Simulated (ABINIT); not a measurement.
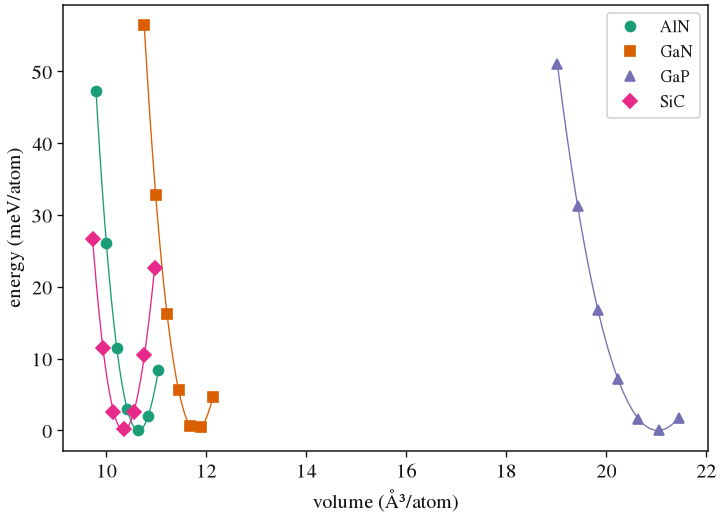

The picture above shows the energy against volume, with one curve for each compound, for AlN, GaN, GaP and SiC (all in space group F-43m (No. 216)).

Calculation (ABINIT 10.8.3): plane-wave DFT, no spin polarisation; energies at scaled volumes of the given cell, shape and fractions fixed, counted from the fit's minimum, third-order Birch-Murnaghan fit. Level: HCTH407.

| setting | value |
| --- | --- |
| occupations | Fermi–Dirac |
| smearing width | 0.05 eV |
| potentials | JTH PAW PBE v2.0 |

Settings that differ: AlN: wave cutoff 680 eV, k mesh 10×10×10; GaN: wave cutoff 680 eV, k mesh 10×10×10; GaP: wave cutoff 544 eV, k mesh 8×8×8; SiC: wave cutoff 544 eV, k mesh 10×10×10.

Tabulate the plotted points.

AlN:
```
volume (Å³/atom)  energy (meV/atom)
            9.79              47.30
           10.00              26.04
           10.21              11.43
           10.42               2.97
           10.63               0.01
           10.83               2.04
           11.04               8.47
```

GaN:
```
volume (Å³/atom)  energy (meV/atom)
           10.76              56.47
           10.99              32.76
           11.21              16.23
           11.44               5.69
           11.67               0.67
           11.90               0.44
           12.13               4.65
```

GaP:
```
volume (Å³/atom)  energy (meV/atom)
           19.03              51.01
           19.43              31.26
           19.84              16.82
           20.24               7.11
           20.65               1.65
           21.05               0.00
           21.45               1.78
```

SiC:
```
volume (Å³/atom)  energy (meV/atom)
            9.73              26.61
            9.93              11.54
           10.14               2.63
           10.35               0.14
           10.55               2.58
           10.76              10.46
           10.97              22.68
```

Keep in mind: pressures at fixed basis lie under the slope of the energies; the cutoff is too low for a sound stress, which is left out (AlN, GaN).

Timing: 4 timed runs behind this (HCTH407 equation of state; inputs of 2 atoms) took 65 s to 2.8 min of wall time each, on one thread of Arm Neoverse V1 or Arm Neoverse V2. Launch command: `abinit run.abi > log 2>&1`. The hosts were shared with other jobs.
